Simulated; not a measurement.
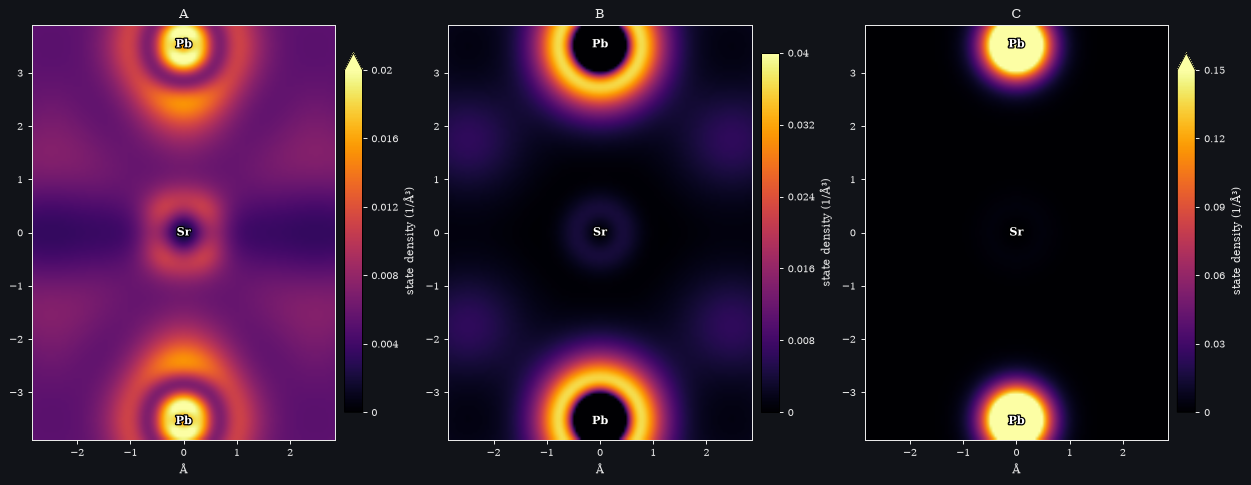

SrPb3: densities of the states in three energy windows, on the (101) plane of the conventional cell.

Space group Pm-3m. Spin-orbit coupling, left out here, splits and shifts the levels of such heavy elements, by tenths of an eV up to several eV. The cell comes from a database of computed structures, not from a measurement.

Computed with an electronic-structure code, DFT PBE, scalar-relativistic, plane waves, PAW.

The plotted fields are those of the smooth pseudo-waves, so they aren't physical inside the PAW spheres.

Question: Match the panels to the energy ranges (zero at the Fermi level): −17.07 to −16.64 eV, −10.8 to −6.6 eV and 0.0 to +1.2 eV.

Answer: Panel A: 0.0 to +1.2 eV, the empty states just over the Fermi level, mainly Pb 6p (90 %) and Pb 6s (10 %).
Panel B: −10.8 to −6.6 eV, a separate group of bands, mainly Pb 6s (80 %) and Pb 6p (15 %).
Panel C: −17.07 to −16.64 eV, a separate group of bands (semicore or deep states), mainly Pb 5d (over 95 %).
The characters are Löwdin shares on a minimal set of atomic orbitals. At the bottom of an sp band the diffuse p orbitals of such a set take a share of s-like charge between the atoms, so the p share there is overstated.

The run took 23 s on 1 thread of Arm Neoverse N1, with other jobs on the host, peak memory 0.43 GiB.
